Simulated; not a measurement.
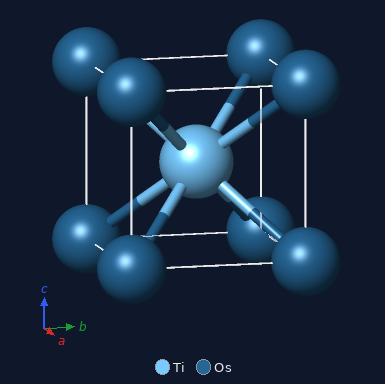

Crystal structure, ball-and-stick style, seen slightly off an axis. Lines trace the edges of the simulation cell.

Input for the calculation:
```yaml
crystal:
  lattice:
    - [3.0799995783, 0.0, 0.0]
    - [0.0, 3.0799995783, 0.0]
    - [0.0, 0.0, 3.0799995783]
  atoms:
    - { symbol: Ti, position: [0.5, 0.5, 0.5] }
    - { symbol: Os, position: [0.0, 0.0, 0.0] }
basis:
  ecutwfc: 420
  ecutrho_ratio: 4
kpoints:
  mp_grid: { grid: [6, 6, 6] }
hamiltonian:
  xc: pbesol
scf:
  occupations: { method: gaussian, width: 0.05 }
output:
  forces: true
  stress: true
  eigenvalues: true
  populations: true
  topological_invariants: true
magnetization:
  noncollinear: true
  spin_orbit: true
```
Run as:
```sh
dft run input.yaml --threads 4 --pin off --max-ram 9216MiB --backend cpu --events-out ev --progress --plain --runs-dir out
```

Run with an electronic-structure code, DFT PBEsol, spin-orbit coupling, plane waves, PAW and these settings: cutoff 420 eV, k-grid 6×6×6, Gaussian smearing of 0.05 eV, no moments seeded, so the run stays non-magnetic, spinor wavefunctions.

### What does the calculation say: metal or gapped?

A metal: bands cross the Fermi level.

### Would the cell expand or shrink if it could?

The computed pressure is -4.7 GPa (stretched: it would shrink).

The initial geometry was a structure as deposited in the Crystallography Open Database. Earlier steps of the study, as a rule a relaxation of our own, may have changed the cell and positions, so they can lie some per cent off the listed ones. A calculation with the program used it as input.

At this level of theory the run's own cell isn't at rest (stretched, at -5 GPa), so its distances can differ from those at equilibrium, the more so the softer the solid.

Cost: the PBEsol single point with spin-orbit coupling behind this (2 atoms in its input) took 18 s of wall time on 4 threads of Intel Xeon Platinum 8259CL (Skylake/Cascade Lake), with a peak memory of 0.73 GiB. The host was shared, so the time is rough. The program was a development build.
